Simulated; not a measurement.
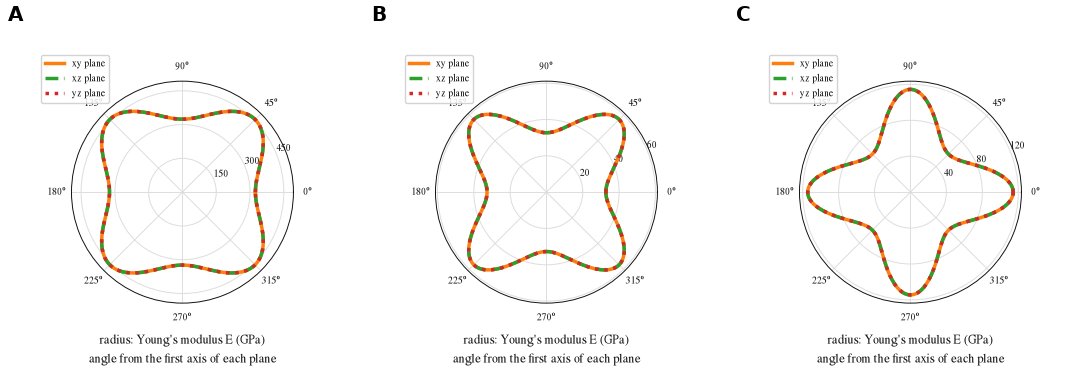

Each panel shows the Young's modulus as a function of direction in the xy, xz and yz planes for one of these solids: CdS, F-43m (No. 216), 24.8 Å³/atom; SiC, F-43m (No. 216), 10.3 Å³/atom; SnSe, Fm-3m (No. 225), 27.3 Å³/atom.

Calculation: all-electron LAPW DFT, no spin polarisation; elastic constants in Voigt order on the axes of the given cell. Level: LDA.

Match the panels to the solids.

A is SiC (E along x, y, z: 324, 324, 324 GPa); B is CdS (E along x, y, z: 32.7, 32.7, 32.7 GPa); C is SnSe (E along x, y, z: 114, 114, 114 GPa).

For SiC, limits of the calculation: cell stressed by over 3 GPa.

For SnSe, limits of the calculation: cell stressed by over 3 GPa.

Cost: 3 timed runs behind this (LDA elastic-constant; inputs of 2 atoms) took 27 s to 2.1 min of wall time each, on one thread of various Arm Neoverse and Intel Xeon processors. The hosts were shared with other jobs. The program was a development build.
